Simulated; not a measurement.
System: NaNbO₃, space group Pm-3m (No. 221).

Input file:
```
crystal:
  lattice:
    - [3.9443005869, 0.0, 0.0]
    - [0.0, 3.9443005869, 0.0]
    - [0.0, 0.0, 3.9443005869]
  atoms:
    - { symbol: Na, position: [0.0, 0.0, 0.0] }
    - { symbol: Nb, position: [0.5, 0.5, 0.5] }
    - { symbol: O, position: [0.5, 0.5, 0.0] }
    - { symbol: O, position: [0.0, 0.5, 0.5] }
    - { symbol: O, position: [0.5, 0.0, 0.5] }
kpoints:
  mp_grid: { grid: [6, 6, 6] }
hamiltonian:
  xc: pbesol
scf:
  occupations: { method: fixed }
phonons:
  method: dfpt
  dielectric: true
  qpoints: [[0, 0, 0]]
  rigid_motions: translations
```

Launched with:
```bash
dft run input.yaml --threads 2 --pin off --max-ram 29491MiB --backend cpu --events-out ev --progress --plain --runs-dir out
```

Method: perturbation theory at the zone centre of a relaxed insulator, optical modes (intensities summed over a level), dielectric tensors and Born charges, a negative frequency is imaginary, spin-unpolarised plane waves. Level: PBEsol.

periodic directions 3; potentials PAW; wave cutoff 420 eV; k mesh 6×6×6.

Describe the result: the infrared spectrum of the zone-centre phonons.

Three modes are imaginary, the softest at 183.9i cm⁻¹, so the structure is dynamically unstable. The strongest infrared line is at 532.0 cm⁻¹, and no other reaches 6 % of it.

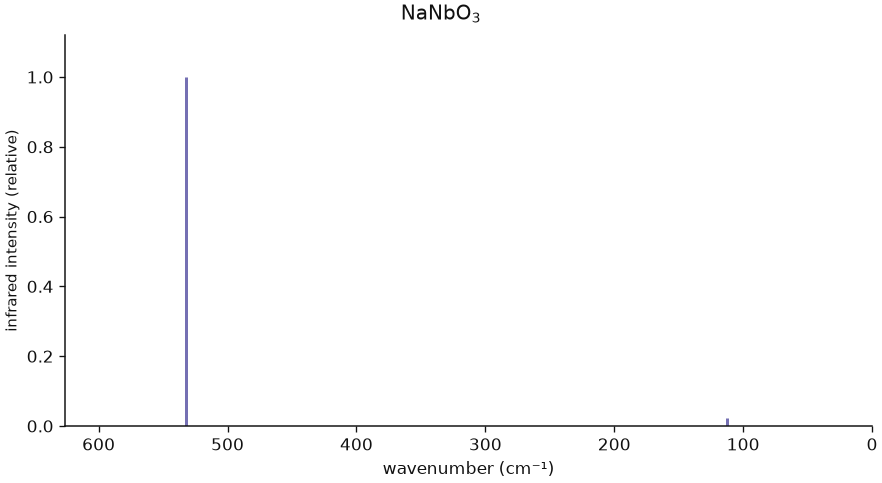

The spectrum is scaled to its strongest line. These are zero-field (TO) frequencies; inactive modes don't show. Modes with imaginary frequency are left out of the spectrum.

Keep in mind: response not fully shown to be converged on the k mesh.

Cost: the PBEsol phonon run behind this took 55 s of wall time on 2 threads of AMD EPYC 7R13 (Zen 3). The host was shared, and the program was a development build.
